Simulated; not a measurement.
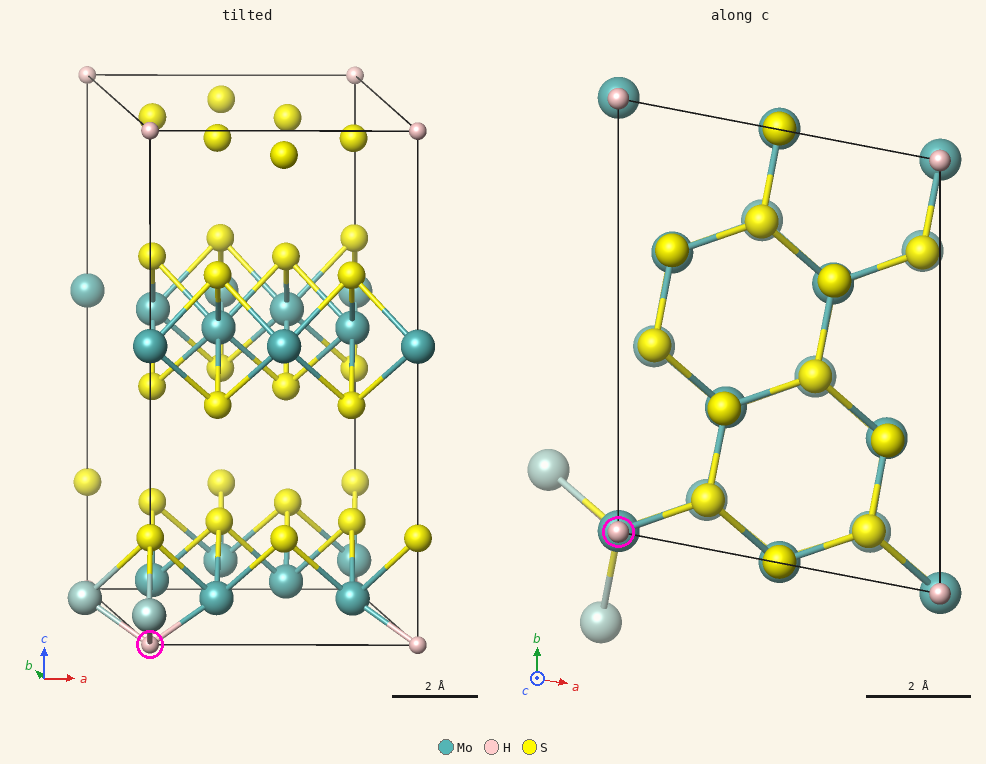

View slightly off an axis and along the c axis, drawn as a ball-and-stick model. The cell (the run's own, in a reduced setting) is drawn as a box. The neighbours of the ringed atom that lie outside the box are added in fainter colours.

The lattice constants are a = 6.34 Å, b = 8.38 Å, c = 12.32 Å, α = 90.00°, β = 90.00°, γ = 100.89°.

The composition is Mo12HS23.

To which atoms is each S bonded?

Answer. Three Mo in a trigonal pyramidal arrangement at about 2.4 Å.

Look at the ringed atom: what is it and what does it bond to?

Answer. It is the only hydrogen atom in the cell, bonded to three Mo in a trigonal pyramidal arrangement at about 2.0 Å.

In how many dimensions do the bonds extend?

Answer. The bonds build MoS2 and Mo6HS11 layers parallel to (001).

The cell started as a structure as deposited in the Crystallography Open Database, repeated into a supercell with a point defect put in. The atoms were relaxed in a fixed cell with DFT, PBE, plane-wave PAW, scalar-relativistic.

Time and hardware: the run behind this (36 atoms in its input) took 6.5 min (wall time) on 4 threads of Arm Neoverse V1, with a peak memory of 3.5 GiB. The host was shared, so the time is rough. The program was a development build.
